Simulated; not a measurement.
# SnO₂: single-point calculation (part 2 of 2)

The same run, continued: SnO₂ (slab, 24 atoms in the cell); DFT r2SCAN, scalar-relativistic, plane waves, PAW, no spin polarisation; cutoff 500 eV, 8×4×1 k-mesh, Gaussian smearing of 0.05 eV. The structure derives from a Materials Project entry. It belongs to a series of runs on one base structure; here: (1 1 0) slab cut from the bulk.

Geometry of the input (Å; fractional positions):
```
3.2007  0.0000  0.0000
0.0000  6.7316  0.0000
0.0000  0.0000  27.7104
O  0.0000  0.0001  0.2707
O  0.5000  0.6941  0.3178
Sn 0.5000  0.0000  0.3178
Sn 0.0000  0.5000  0.3178
O  0.5000  0.3059  0.3178
O  0.0000  1.0000  0.3650
O  0.0000  0.5001  0.3921
O  0.5000  0.1941  0.4393
Sn 0.5000  0.5001  0.4393
Sn 0.0000  0.0001  0.4393
O  0.5000  0.8060  0.4393
O  0.0000  0.5000  0.4864
O  0.0000  0.0001  0.5136
O  0.5000  0.6942  0.5607
Sn 0.5000  0.0001  0.5607
Sn 0.0000  0.5001  0.5607
O  0.5000  0.3060  0.5607
O  0.0000  0.0000  0.6079
O  0.0000  0.5001  0.6350
O  0.5000  0.1942  0.6822
Sn 0.5000  0.5001  0.6822
Sn 0.0000  0.0001  0.6822
O  0.5000  0.8060  0.6822
O  0.0000  0.5001  0.7293
```

## Output, continued
```
  k-point 0: bands = ["-22.0935", "-22.0933", "-21.4321", "-21.3313", "-21.2628", "-21.2628", "-21.2531", "-21.2385", "-21.2385", "-21.2292", "-21.1733", "-21.1732", "-21.0597", "-20.7867", "-20.4607", "-20.4451", "-20.3837", "-20.3828", "-20.3547", "-20.3362", "-20.2469", "-20.2449", "-20.2377", "-20.2181", "-20.2109", "-20.2093", "-20.1256", "-20.1242", "-20.0468", "-20.0452", "-19.9869", "-19.9866", "-19.6233", "-19.6069", "-19.4164", "-19.4164", "-19.4101", "-19.4101", "-19.3312", "-19.3172", "-19.3172", "-19.1400", "-18.7211", "-18.4826", "-18.4825", "-17.9422", "-17.8347", "-17.7783", "-17.7203", "-17.6707", "-17.5919", "-17.2289", "-16.3774", "-15.9060", "-15.3306", "-15.3292", "-7.6666", "-7.1535", "-6.3770", "-5.6279", "-5.0854", "-4.7311", "-4.1330", "-3.8831", "-3.8775", "-3.7822", "-3.7290", "-3.6838", "-3.6555", "-3.6228", "-3.3133", "-3.1807", "-2.9354", "-2.8254", "-2.5793", "-2.5278", "-2.3325", "-2.1947", "-2.0402", "-1.7579", "-1.6729", "-1.6728", "-1.6510", "-1.5997", "-1.5770", "-1.4994", "-1.3216", "-1.3128", "-1.2384", "-1.0670", "-1.0518", "-0.9826", "-0.9433", "-0.6783", "-0.6191", "-0.5634", "-0.3605", "0.0304", "0.1056", "0.3130", "0.7894", "0.7898", "1.0345", "1.0431", "1.7874", "1.9739", "3.2402", "4.6766", "5.8013", "5.9454", "6.3726", "6.6776", "7.1178", "7.1797", "7.2215", "7.4001", "7.5861", "7.8247", "7.8554", "8.3100", "8.4022", "8.4713", "8.6639", "9.1254", "9.7882", "10.5716", "10.8655", "10.8842"]
  k-point 1: bands = ["-22.0700", "-22.0697", "-21.3830", "-21.3109", "-21.2624", "-21.2624", "-21.2439", "-21.2385", "-21.2385", "-21.1787", "-21.1733", "-21.1732", "-21.0821", "-20.8289", "-20.4730", "-20.4675", "-20.3846", "-20.3836", "-20.3830", "-20.3819", "-20.2390", "-20.2367", "-20.2350", "-20.2295", "-20.2156", "-20.2093", "-20.1359", "-20.1347", "-20.0482", "-20.0470", "-19.9868", "-19.9867", "-19.5903", "-19.5829", "-19.4164", "-19.4164", "-19.4111", "-19.4108", "-19.3180", "-19.3180", "-19.3055", "-19.1660", "-18.8079", "-18.6321", "-18.5427", "-18.3567", "-17.9980", "-17.9528", "-17.5701", "-17.3528", "-17.0941", "-16.9659", "-16.4378", "-16.0001", "-15.3023", "-15.3015", "-7.4854", "-7.0476", "-6.3582", "-5.8383", "-5.5619", "-5.3315", "-4.6703", "-4.3093", "-3.6373", "-3.6364", "-3.5941", "-3.5761", "-3.2297", "-3.2195", "-3.1529", "-2.9625", "-2.8335", "-2.7348", "-2.6317", "-2.3697", "-2.3687", "-2.3387", "-2.0140", "-1.9406", "-1.9050", "-1.8331", "-1.6412", "-1.5277", "-1.4557", "-1.3957", "-1.3837", "-1.2891", "-1.2004", "-1.0740", "-1.0731", "-1.0580", "-0.9347", "-0.9020", "-0.5511", "-0.5274", "-0.4169", "-0.1116", "0.3656", "0.4199", "0.7980", "0.7982", "0.9324", "0.9454", "2.1420", "2.2229", "3.6016", "4.8778", "5.4620", "5.7762", "6.1987", "6.4454", "7.1114", "7.1867", "7.2678", "7.4340", "7.7183", "7.8058", "7.9987", "8.2214", "8.4923", "8.5170", "8.7698", "9.2334", "9.8818", "10.0750", "10.2898", "10.6909"]
  k-point 2: bands = ["-22.0453", "-22.0453", "-21.3150", "-21.3150", "-21.2619", "-21.2619", "-21.2385", "-21.2385", "-21.1881", "-21.1881", "-21.1733", "-21.1732", "-20.9783", "-20.9783", "-20.4990", "-20.4990", "-20.4156", "-20.4156", "-20.3833", "-20.3833", "-20.2395", "-20.2395", "-20.2231", "-20.2231", "-20.2112", "-20.2112", "-20.1484", "-20.1484", "-20.0492", "-20.0492", "-19.9868", "-19.9868", "-19.5500", "-19.5500", "-19.4164", "-19.4164", "-19.4122", "-19.4122", "-19.3189", "-19.3189", "-19.2230", "-19.2230", "-18.8844", "-18.8843", "-18.5635", "-18.5635", "-17.9903", "-17.9902", "-17.3951", "-17.3950", "-16.7031", "-16.7031", "-16.3270", "-16.3269", "-15.2728", "-15.2727", "-7.0025", "-7.0024", "-6.4570", "-6.4567", "-5.6689", "-5.6684", "-4.7903", "-4.7898", "-3.5810", "-3.5807", "-3.4946", "-3.4946", "-3.0110", "-3.0110", "-2.9380", "-2.9379", "-2.6202", "-2.6202", "-2.4820", "-2.4819", "-2.1842", "-2.1842", "-2.1825", "-2.1822", "-1.9358", "-1.9354", "-1.7341", "-1.7340", "-1.5164", "-1.5163", "-1.2977", "-1.2977", "-1.1666", "-1.1665", "-1.0689", "-1.0688", "-0.8821", "-0.8821", "-0.4728", "-0.4728", "-0.3210", "-0.3210", "0.5284", "0.5285", "0.8065", "0.8066", "0.8301", "0.8302", "2.4776", "2.4776", "4.5203", "4.5204", "5.3640", "5.3643", "6.0699", "6.0701", "7.2448", "7.2451", "7.3258", "7.3262", "7.9621", "7.9629", "8.0336", "8.0343", "8.5822", "8.5823", "9.2106", "9.2107", "9.5810", "9.5810", "10.2285", "10.2287"]
  k-point 14: bands = ["-22.2067", "-22.2067", "-21.6639", "-21.6639", "-21.3949", "-21.3949", "-21.2656", "-21.2656", "-21.2255", "-21.2255", "-21.2203", "-21.2203", "-21.0325", "-21.0325", "-20.6594", "-20.6594", "-20.3542", "-20.3542", "-20.2531", "-20.2531", "-20.1941", "-20.1941", "-20.1552", "-20.1552", "-20.1177", "-20.1177", "-20.0799", "-20.0799", "-20.0301", "-20.0301", "-19.9925", "-19.9925", "-19.8958", "-19.8958", "-19.4163", "-19.4163", "-19.3917", "-19.3917", "-19.1919", "-19.1918", "-18.8398", "-18.8397", "-18.1333", "-18.1332", "-18.0767", "-18.0766", "-17.0355", "-17.0355", "-16.4711", "-16.4710", "-16.1895", "-16.1894", "-15.9100", "-15.9099", "-14.3379", "-14.3378", "-7.4362", "-7.4361", "-6.7609", "-6.7606", "-6.6450", "-6.6448", "-6.0591", "-6.0591", "-5.5406", "-5.5406", "-5.0086", "-5.0086", "-4.9483", "-4.9482", "-4.6910", "-4.6910", "-4.2458", "-4.2457", "-3.7225", "-3.7225", "-3.1494", "-3.1493", "-2.7772", "-2.7770", "-1.8658", "-1.8656", "-1.6784", "-1.6777", "-1.4027", "-1.4027", "-1.1158", "-1.1151", "-1.0965", "-1.0962", "-0.9567", "-0.9558", "-0.8553", "-0.8550", "-0.8381", "-0.8377", "-0.5941", "-0.5940", "-0.4351", "-0.4350", "0.9439", "0.9440", "1.0997", "1.0998", "3.6493", "3.6494", "6.9391", "6.9392", "7.1346", "7.1347", "8.0209", "8.0210", "8.1142", "8.1144", "8.2483", "8.2484", "9.0855", "9.0857", "10.0073", "10.0075", "10.6946", "10.6947", "11.2375", "11.2375", "11.6377", "11.6379", "12.0745", "12.0753"]
```

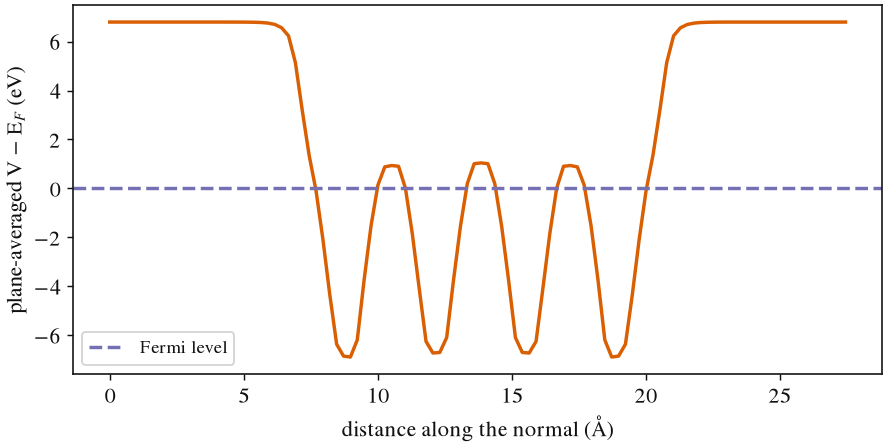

**Figure 1.** Plane average of the electrostatic potential energy of an electron across the cell, from the Fermi level. The vacuum level lies 6.80 eV above the Fermi level.

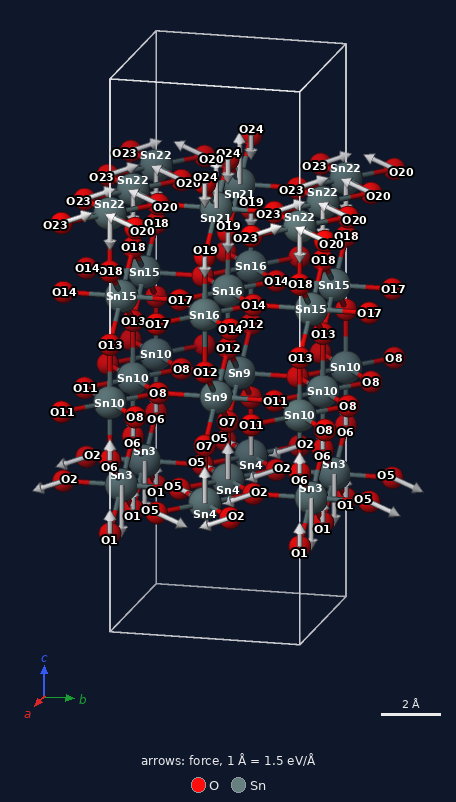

**Figure 2.** Forces on the atoms as white arrows (ball-and-stick view of the 2 × 1 repeat of the cell, with the vacuum cut short, seen slightly off an axis; bonded neighbours outside the cell are drawn too; atoms are numbered from 1 in the order of the input); the smallest are left out. The largest act on Sn3, Sn21 (2.83 eV/Å); Sn4, Sn22 (2.02 eV/Å); O2, O5, O20, O23 (1.81 eV/Å); O1, O24 (1.35 eV/Å), among others. The geometry is not a stationary point of this energy.

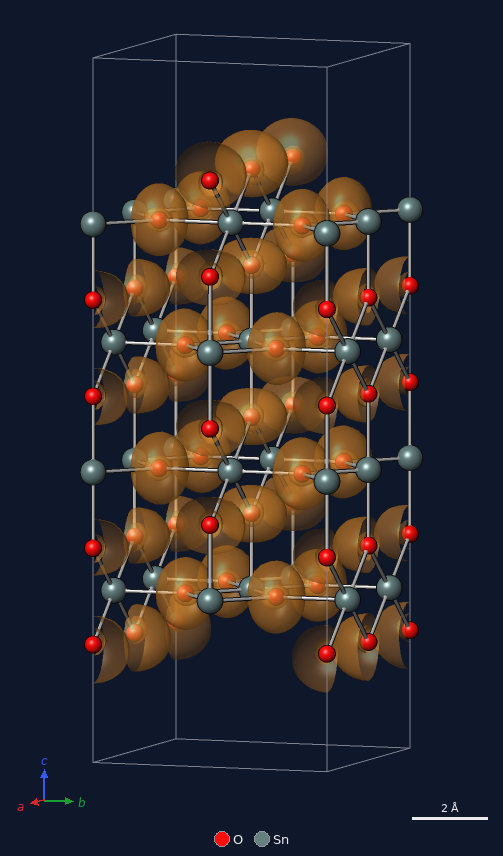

**Figure 3.** Isosurface of the ELF at 0.7 (orange), seen slightly off an axis. Core shells and regions of very low density are left out. Sticks mark near contacts. Profiles from the grid: Sn–O (2.06 Å): the ELF is about 0.25 at the midpoint. In a PAW calculation such maps are meaningful between the atoms, not at the nuclei.

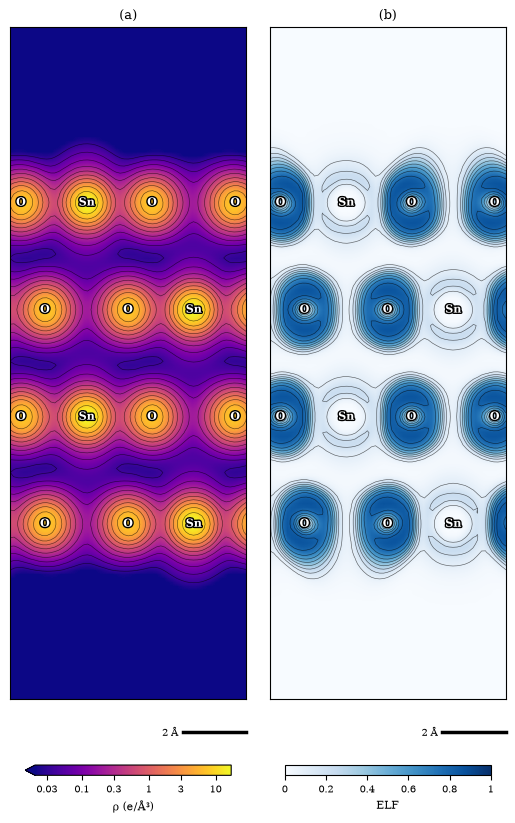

**Figure 4.** (a) valence pseudo-density; (b) electron localisation function on the (100) plane of the calculation cell, a cut from vacuum to vacuum. Atoms in the plane: O and Sn. Sn–O (2.06 Å): ρ at the midpoint is about 0.63 e/Å³; the ELF is about 0.20 at the midpoint. The density dies away to nearly zero in the vacuum.

## Key numbers

- outcome: converged
- electrons treated: 208
- free energy: −57405.0136 eV
- vacuum level above the Fermi level, top face: 6.80 eV
- vacuum level above the Fermi level, bottom face: 6.80 eV
- Fermi energy: 1.471 eV
- gap on the k-point mesh: 0.64 eV
- vacuum level above the Fermi level (upper face): 6.80 eV
- largest force (length of the vector): 2.831 eV/Å
- hardware: 2 threads of Intel Xeon @ 2.50GHz (Skylake/Cascade Lake), 189 GiB of memory available, shared host
- wall time: 4.8 min (CPU time 9.4 min)
- peak memory: 2.6 GiB

## Remarks

Warnings of the run: the exchange-correlation potential is rough where the density is thin.
